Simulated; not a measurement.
## Run report: ZrO2, geometry relaxation

ZrO2 (P4₂/nmc, 6 atoms in the cell), computed with DFT PBE, scalar-relativistic, plane waves, PAW, no spin polarisation.

The structure derives from an entry of the Crystallography Open Database. It belongs to a series of runs on one base structure; here: the database's cell, atoms relaxed.

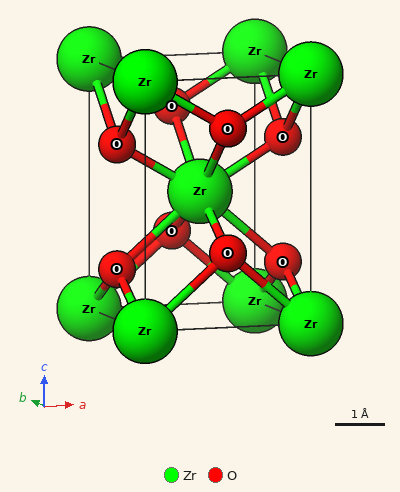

**Figure 1.** The starting structure (ball-and-stick view of the cell of the calculation, seen slightly off an axis). Near neighbours in the crystal (not all of them lie inside the picture): Zr has 8 O at 2.08 to 2.37 Å; O has 4 Zr at 2.08 to 2.37 Å.

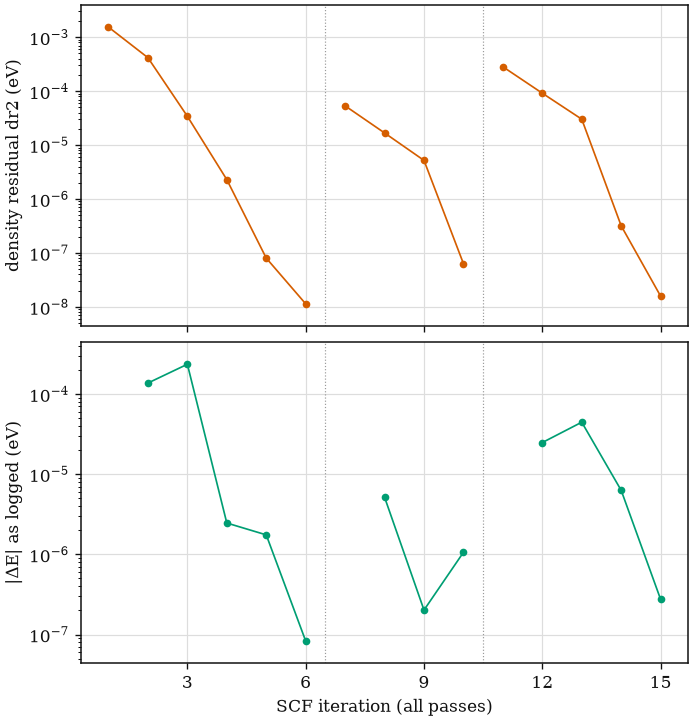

**Figure 2.** Convergence of the self-consistent field: density residual dr2 and size of the energy change against the SCF iteration. The dotted lines part the SCF passes of the relaxation: geometry steps, rejected trials and re-solves on a re-selected basis. The passes take 6, 4 and 5 iterations.

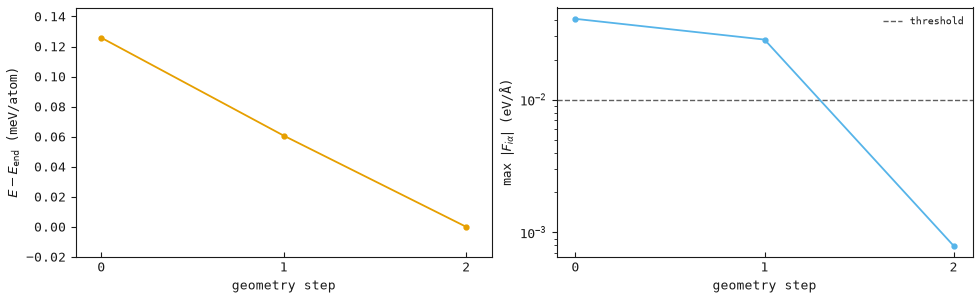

**Figure 3.** Progress of the relaxation, step by step (the first geometry is step 0 here and step 1 in the log). After 2 geometry steps the energy has fallen by 0.1 meV per atom. Largest force component: 0.041 eV/Å at the start, 0.00079 eV/Å at the end. The largest moves, 0.009 Å, are those of O3, O4, O5 and O6. Zr stays in place. The cell doesn't change. Among the contacts that change: Zr1–O4 2.366 → 2.372 Å, Zr1–O3 2.083 → 2.078 Å. The space group stays P4_2/nmc (No. 137). (Atoms are counted from 1 in the order of the input.)

The input and output of the run follow.

## The input
```yaml
crystal:
  lattice:
    - [3.5961, 0.0, 0.0]
    - [0.0, 3.5961, 0.0]
    - [0.0, 0.0, 5.177]
  atoms:
    - { symbol: Zr, position: [0.0, 0.0, 0.0] }
    - { symbol: Zr, position: [0.5, 0.5, 0.5] }
    - { symbol: O, position: [0.0, 0.5, 0.203] }
    - { symbol: O, position: [0.0, 0.5, 0.703] }
    - { symbol: O, position: [0.5, 0.0, 0.297] }
    - { symbol: O, position: [0.5, 0.0, 0.797] }
basis:
  ecutwfc: 420
kpoints:
  mp_grid: { grid: [6, 6, 6] }
hamiltonian:
  xc: pbe
scf:
  occupations: { method: gaussian, width: 0.02 }
output:
  forces: true
  stress: true
  eigenvalues: true
relax:
  adjacent_minimum: "off"
  f_tol: 0.01
  max_steps: 40
```

Command:
```bash
dft run input.yaml --threads 2 --pin off --max-ram 5120MiB --backend cpu --events-out ev --progress --plain --runs-dir out
```

## Output
```
Warning: output.stress: scf.convergence.dr2_threshold = 1e-7 eV (the SCF's general default) is looser than the 6e-10 eV advised for a printed stress (1e-10 eV for each atom of the cell: 6). What an SCF threshold leaves in a stress goes as its square root, and in the free energy as the threshold itself, and one threshold admits the most on a small cell: of the crystals measured, under no hybrid functional and no lock of the moments, on runs that ended without the residual-converged pass, on stresses that held no estimate of that error, the worst erred by over 100 MPa in a component at 1e-7 eV an atom and by under 5 at 1e-10. Every solve of this run answers to scf.convergence.dr2_threshold, and the tensor of one is reported: a single SCF on the reported geometry and on this run's grids (its basis.xc_grid and basis.ecutrho_ratio typed), with scf.convergence.dr2_threshold at 6e-10 eV or tighter, prints it and tightens no other solve. Else set scf.convergence.dr2_threshold to 6e-10 eV or tighter. The threshold is an SCF's pass mark: one that does not reach it within its budget of iterations ends unconverged, or closes short of it on a stop that the run arms, and scf.convergence.dr2_threshold's page says what that costs each kind of run
Engine: dft, aarch64-unknown-linux-gnu
Pseudopotentials: kind: paw
Pseudopotential: Zr, paw, valence charge 12, recommended cutoff 420 eV (normal), Zr.paw
Pseudopotential: O, paw, valence charge 6, recommended cutoff 420 eV (normal), O.paw
Functional definition: PBE
  parameter kappa = 0.804
  parameter beta = 0.06672455060314922
  exchange = pbe_x(kappa = kappa, mu = beta*pi^2/3)
  correlation = pbe_c(beta = beta)
Crystal: 6 atoms, lattice volume = 66.949 Å³
Basis set: ecut = 420 eV, 1297 PW (Γ), exchange–correlation on 50×50×72 points (8 copies of the dense FFT grid, shifted against one another)
Bands: 30, of which v1, the nominal top of the filled ones, is band 24 counted from 1 (23 counted from 0)
Symmetry: 16 space group operations
Space group: P42/nmc (ITA 137), of the structure as read, at distance tolerance 4.1e-5 Å
k-points: 40 of 216
Non-local potential: Zr, projectors of the file, l = 0: 3, l = 1: 2, l = 2: 2, l = 3: 2
Non-local potential: O, projectors of the file, l = 0: 2, l = 1: 2, l = 2: 1
PAW form: soft (Blöchl's): semilocal exchange-correlation on the pseudo side does not see the compensation charge
PAW one-centre angular grid: Zr, 590 points (default); XC on 64 Gauss nodes
PAW one-centre angular grid: O, 110 points (default); XC on 64 Gauss nodes
Initial density: superposition of atomic densities (neutral atoms: chi_scale 0, normalization atom), corrected by the library's trained network
Initial wavefunctions: pseudopotential atomic-orbital guess
Functional: x = pbe(κ = 0.804, μ = 0.2195149727645171), c = pbe(β = 0.06672455060314922)
SCF iter   1: F=—  HF=-10647.803920 eV  |F-HF|=—  |Δ(HF+E_count)|=         —  Δρ=3.23e-3  dr2=1.54e-3  ethr=1.77e-3  ⟨swp⟩=5.6  Hψ=4989  notcnv=0
preconditioner: auto → Resta (q_TF=auto, 2.581 Å⁻¹)  ε∞=4.2  [insulator: Δε(μ)=4.033 eV  Ē_g=16.761 eV  σ=0.020 eV  W_gap=1.00  n_scr=20 (ndim 8)  ℏωp=30.1 eV  f_vac=0.019  D(μ)=0.00/eV (n_scr^D=0)  ε∞_Penn≈4.2]
SCF iter   2: F=—  HF=-10647.803784 eV  |F-HF|=—  |Δ(HF+E_count)|=   1.37e-4  Δρ=1.65e-3  dr2=4.17e-4  ethr=3.21e-6  ⟨swp⟩=2.2  Hψ=2498  notcnv=0  defer=36
SCF iter   3: F=—  HF=-10647.804018 eV  |F-HF|=—  |Δ(HF+E_count)|=   2.35e-4  Δρ=2.90e-4  dr2=3.42e-5  ethr=8.68e-7  ⟨swp⟩=2.0  Hψ=1780  notcnv=0  defer=36
iter 4 did not close the SCF: its close was put off for the readings that it lacked (scf_convergence_deferred on its scf_iter line)
SCF iter   4: F=-10647.804017 eV  HF=-10647.804016 eV  |F-HF|=1.13e-6  |Δ(HF+E_count)|=   2.46e-6  Δρ=7.95e-5  dr2=2.29e-6  ethr=7.12e-8  ⟨swp⟩=2.0  Hψ=1760  notcnv=0  defer=36
iter 5 did not close the SCF: its close was put off for the readings that it lacked (scf_convergence_deferred on its scf_iter line)
SCF iter   5: F=-10647.804018 eV  HF=-10647.804018 eV  |F-HF|=7.68e-8  |Δ(HF+E_count)|=   1.75e-6  Δρ=1.68e-5  dr2=8.03e-8  ethr=4.77e-9  ⟨swp⟩=2.3  Hψ=1802  notcnv=0  defer=36
SCF iter   6: F=-10647.804018 eV  HF=-10647.804018 eV  |F-HF|=1.04e-8  |Δ(HF+E_count)|=   8.31e-8  Δρ=5.93e-6  dr2=1.14e-8  ethr=1.67e-10  ⟨swp⟩=4.9  Hψ=4046  notcnv=0
SCF 1 converged in 6 iterations: F = -10647.804018 eV  dr2 = 1.14e-8
  greatest PAW one-centre occupation: 0.995 electrons in one spin orbital (limit 2), on the Zr atom at site 1 (counted from 0), in its partial waves of l = 0
relax step   1: F+E_penalty+E_count = -10647.80401778 eV  Δ(F+E_penalty+E_count) = +0.000e0 eV  max|allowed force component| = 4.071e-2 eV/Å  Δτ_max = 0.0000 Å  (6 SCF iters, dr2 threshold 2.50e-6 eV, accepted)
Initial density: handed on by an earlier stage of this run
Initial wavefunctions: those handed on with the density
iter 1 solved again at ethr=1.07e-7 eV; its pass at ethr=3.10e-3 eV (dr2=5.15e-5 eV) is discarded
SCF iter   1: F=—  HF=-10647.804405 eV  |F-HF|=—  |Δ(HF+E_count)|=         —  Δρ=3.29e-4  dr2=5.34e-5  ethr=1.07e-7  ⟨swp⟩=2.0  Hψ=3601  notcnv=0  defer=80
preconditioner: auto → Resta (q_TF=auto, 2.581 Å⁻¹)  ε∞=4.2  [insulator: Δε(μ)=4.026 eV  Ē_g=16.762 eV  σ=0.020 eV  W_gap=1.00  n_scr=20 (ndim 8)  ℏωp=30.1 eV  f_vac=0.019  D(μ)=0.00/eV (n_scr^D=0)  ε∞_Penn≈4.2]
SCF iter   2: F=—  HF=-10647.804410 eV  |F-HF|=—  |Δ(HF+E_count)|=   5.16e-6  Δρ=1.93e-4  dr2=1.68e-5  ethr=1.07e-7  ⟨swp⟩=2.2  Hψ=1492  notcnv=0  defer=80
SCF iter   3: F=—  HF=-10647.804410 eV  |F-HF|=—  |Δ(HF+E_count)|=   2.02e-7  Δρ=9.94e-5  dr2=5.20e-6  ethr=3.50e-8  ⟨swp⟩=2.0  Hψ=1760  notcnv=0  defer=80
SCF iter   4: F=-10647.804409 eV  HF=-10647.804409 eV  |F-HF|=4.48e-8  |Δ(HF+E_count)|=   1.06e-6  Δρ=1.28e-5  dr2=6.34e-8  ethr=2.16e-10  ⟨swp⟩=6.4  Hψ=5657  notcnv=0
SCF 2 converged in 4 iterations: F = -10647.804409 eV  dr2 = 6.34e-8
relax step   2: F+E_penalty+E_count = -10647.80440912 eV  Δ(F+E_penalty+E_count) = -3.913e-4 eV  max|allowed force component| = 2.840e-2 eV/Å  Δτ_max = 0.0028 Å  (4 SCF iters, dr2 threshold 1.04e-7 eV, accepted)
SCF iter   1: F=—  HF=-10647.804848 eV  |F-HF|=—  |Δ(HF+E_count)|=         —  Δρ=7.57e-4  dr2=2.83e-4  ethr=5.91e-6  ⟨swp⟩=2.0  Hψ=2637  notcnv=0  defer=80
preconditioner: auto → Resta (q_TF=auto, 2.581 Å⁻¹)  ε∞=4.2  [insulator: Δε(μ)=4.022 eV  Ē_g=16.773 eV  σ=0.020 eV  W_gap=1.00  n_scr=20 (ndim 8)  ℏωp=30.1 eV  f_vac=0.019  D(μ)=0.00/eV (n_scr^D=0)  ε∞_Penn≈4.2]
SCF iter   2: F=—  HF=-10647.804823 eV  |F-HF|=—  |Δ(HF+E_count)|=   2.48e-5  Δρ=4.48e-4  dr2=9.16e-5  ethr=5.89e-7  ⟨swp⟩=1.0  Hψ=1520  notcnv=0  defer=80
SCF iter   3: F=—  HF=-10647.804779 eV  |F-HF|=—  |Δ(HF+E_count)|=   4.45e-5  Δρ=2.40e-4  dr2=3.02e-5  ethr=1.91e-7  ⟨swp⟩=2.0  Hψ=1760  notcnv=0  defer=80
SCF iter   4: F=—  HF=-10647.804773 eV  |F-HF|=—  |Δ(HF+E_count)|=   6.28e-6  Δρ=3.00e-5  dr2=3.18e-7  ethr=6.30e-8  ⟨swp⟩=2.0  Hψ=1754  notcnv=0  defer=80
SCF iter   5: F=-10647.804773 eV  HF=-10647.804773 eV  |F-HF|=1.21e-8  |Δ(HF+E_count)|=   2.74e-7  Δρ=5.49e-6  dr2=1.58e-8  ethr=2.08e-10  ⟨swp⟩=8.5  Hψ=5234  notcnv=0
SCF 3 converged in 5 iterations: F = -10647.804773 eV  dr2 = 1.58e-8
relax step   3: F+E_penalty+E_count = -10647.80477302 eV  Δ(F+E_penalty+E_count) = -3.639e-4 eV  max|allowed force component| = 7.938e-4 eV/Å  Δτ_max = 0.0065 Å  (5 SCF iters, accepted)
SCF converged after 5 iterations
Free energy (F): -10647.804773 eV
Harris-Foulkes:  -10647.804773 eV  (|F-HF|=1.21e-8)
Internal energy: -10647.804773 eV  (E = F + TS)
E sigma→0 (E₀):  -10647.804773 eV
Fermi energy:    13.321738 eV
--- Per-component energies (eV) ---
  E_band       = -136.311874
  E_kinetic    = 1376.935136
  E_local      = -2329.170813  (includes V_loc(G=0)·N_el)
  E_nonlocal   = 342.991990
  E_hartree    = 769.648714
  E_xc         = -624.223551
  E_vxc        = -766.059290  (∫ρ·V_xc dr)
  E_paw        = -6538.040341  (= ΣΔE_a)
  E_vpaw       = -300.317971  (= ΣTr[D̂ρ^β])
  E_aug_tail   = 0.010072  (compensation charges beyond the density's cutoff)
  E_ewald      = -3645.955981
  E_smearing   = -0.000000  (= −TS)
  E_closure    = 0.000000  (closes the sum)
  Σ components = -10647.804773   (vs F -10647.804773, Δ=0.00e0)
--- Forces (eV/Å), atoms counted from 1 ---
  atom   1  Zr     0.00000000     0.00000000     0.00000000
  atom   2  Zr     0.00000000     0.00000000     0.00000000
  atom   3  O      0.00000000     0.00000000     0.00079376
  atom   4  O      0.00000000     0.00000000     0.00079376
  atom   5  O      0.00000000     0.00000000    -0.00079376
  atom   6  O      0.00000000     0.00000000    -0.00079376
  max |Σ_I F_I| component: 2.78e-17 eV/Å
--- Stress (GPa, compression-positive) ---
        5.255793       0.000000       0.000000
        0.000000       5.255793       0.000000
        0.000000       0.000000       6.600075
  P = ⅓ Tr σ = 5.7039 GPa (57.039 kbar)
--- Band table (eV; the first three rows and the last of 40) ---
  k-point 0: bands = ["-36.0938", "-36.0380", "-14.6690", "-14.1194", "-14.1194", "-13.9960", "-13.9634", "-13.9634", "-6.2826", "-5.0583", "-4.3656", "-4.0735", "6.3289", "6.6342", "6.7886", "6.7886", "8.8624", "8.8624", "10.0184", "10.0184", "10.7222", "11.1846", "11.1846", "11.2019", "15.3356", "15.8751", "16.5176", "16.5876", "17.9733", "18.2785"]
  k-point 1: bands = ["-36.0901", "-36.0418", "-14.6294", "-14.1091", "-14.1091", "-14.0479", "-13.9740", "-13.9740", "-6.1615", "-4.9996", "-4.5121", "-4.1434", "6.5564", "6.8672", "6.8672", "6.8919", "8.5464", "8.5464", "10.2832", "10.2832", "10.2912", "10.7889", "11.2065", "11.2065", "15.4065", "15.9850", "16.4869", "16.5415", "18.3190", "18.6680"]
  k-point 2: bands = ["-36.0799", "-36.0520", "-14.5180", "-14.1836", "-14.0809", "-14.0809", "-14.0027", "-14.0027", "-5.8292", "-4.8869", "-4.8339", "-4.3380", "7.0993", "7.0993", "7.2039", "7.6082", "8.0040", "8.0040", "9.2919", "9.7990", "10.6488", "10.6488", "11.2506", "11.2506", "15.6080", "16.2274", "16.2536", "16.5905", "19.0758", "19.5280"]
  k-point 39: bands = ["-36.0319", "-36.0319", "-14.4811", "-14.4811", "-14.4811", "-14.4811", "-14.1386", "-14.1386", "-4.5016", "-4.5016", "-4.5016", "-4.5016", "7.0629", "7.0629", "7.3948", "7.3948", "9.5001", "9.5001", "9.5001", "9.5001", "9.8857", "9.8857", "11.2503", "11.2503", "16.4866", "16.4866", "16.9479", "16.9479", "17.8401", "17.8401"]
--- Relaxed structure (3 steps of the walk, 3 accepted, 0 SCFs on fresh bases) ---
  F+E_penalty+E_count = -10647.80477302 eV   max|allowed force component| = 7.938e-4 eV/Å
  atoms:
    - { symbol: Zr, position: [2.0920341050756775e-37, -4.358404385574326e-38, 8.377069132590338e-20] }
    - { symbol: Zr, position: [0.5, 0.5, 0.5] }
    - { symbol: O, position: [3.138051157613515e-36, 0.5, 0.20119532282699754] }
    - { symbol: O, position: [-1.4644238735529738e-36, 0.5, 0.7011953228269976] }
    - { symbol: O, position: [0.5, 4.7942448241317595e-37, 0.29880467717300246] }
    - { symbol: O, position: [0.5, 2.7022107190560824e-37, 0.7988046771730027] }
```

## Trajectory as extended XYZ (Å, eV, eV/Å), 3 frames, from step=1 to step=3
```
6
Lattice="3.5961 0.0000 0.0000 0.0000 3.5961 0.0000 0.0000 0.0000 5.1770" Properties=species:S:1:pos:R:3:forces:R:3 step=1 energy=-10647.80402
Zr    0.0000    0.0000    0.0000    0.0000   0.0000   0.0000
Zr    1.7980    1.7980    2.5885    0.0000   0.0000   0.0000
O     0.0000    1.7980    1.0509    0.0000   0.0000  -0.0407
O     0.0000    1.7980    3.6394    0.0000   0.0000  -0.0407
O     1.7980    0.0000    1.5376    0.0000   0.0000   0.0407
O     1.7980    0.0000    4.1261    0.0000   0.0000   0.0407
6
Lattice="3.5961 0.0000 0.0000 0.0000 3.5961 0.0000 0.0000 0.0000 5.1770" Properties=species:S:1:pos:R:3:forces:R:3 step=2 energy=-10647.80441
Zr    0.0000    0.0000    0.0000    0.0000   0.0000   0.0000
Zr    1.7980    1.7980    2.5885    0.0000   0.0000   0.0000
O     0.0000    1.7980    1.0481    0.0000   0.0000  -0.0284
O     0.0000    1.7980    3.6366    0.0000   0.0000  -0.0284
O     1.7980    0.0000    1.5404    0.0000   0.0000   0.0284
O     1.7980    0.0000    4.1289    0.0000   0.0000   0.0284
6
Lattice="3.5961 0.0000 0.0000 0.0000 3.5961 0.0000 0.0000 0.0000 5.1770" Properties=species:S:1:pos:R:3:forces:R:3 step=3 energy=-10647.80477
Zr    0.0000    0.0000    0.0000    0.0000   0.0000   0.0000
Zr    1.7980    1.7980    2.5885    0.0000   0.0000   0.0000
O     0.0000    1.7980    1.0416    0.0000   0.0000   0.0008
O     0.0000    1.7980    3.6301    0.0000   0.0000   0.0008
O     1.7980    0.0000    1.5469    0.0000   0.0000  -0.0008
O     1.7980    0.0000    4.1354    0.0000   0.0000  -0.0008
```

## Summary

```tsv
quantity	value
outcome	converged
space group (tolerance 0.01 Å)	P4₂/nmc (137)
electrons treated	48
free energy	−10647.8048 eV
Fermi energy	13.322 eV
gap on the k-point mesh	4.03 eV
pressure	5.70 GPa
final volume	66.95 Å³
largest force (length of the vector) at the end	0.001 eV/Å
final cell	a = 3.596 Å, b = 3.596 Å, c = 5.177 Å, α = 90.00°, β = 90.00°, γ = 90.00°
hardware	2 threads of Arm Neoverse V1, 24 GiB of memory available, shared host
wall time	7 s (CPU time 13 s)
peak memory	0.38 GiB
```

## Remarks

The program warns: the SCF threshold is looser than advised for the printed stress. The cell is under a pressure of 5.7 GPa at this level, so it is not at its volume of zero pressure.
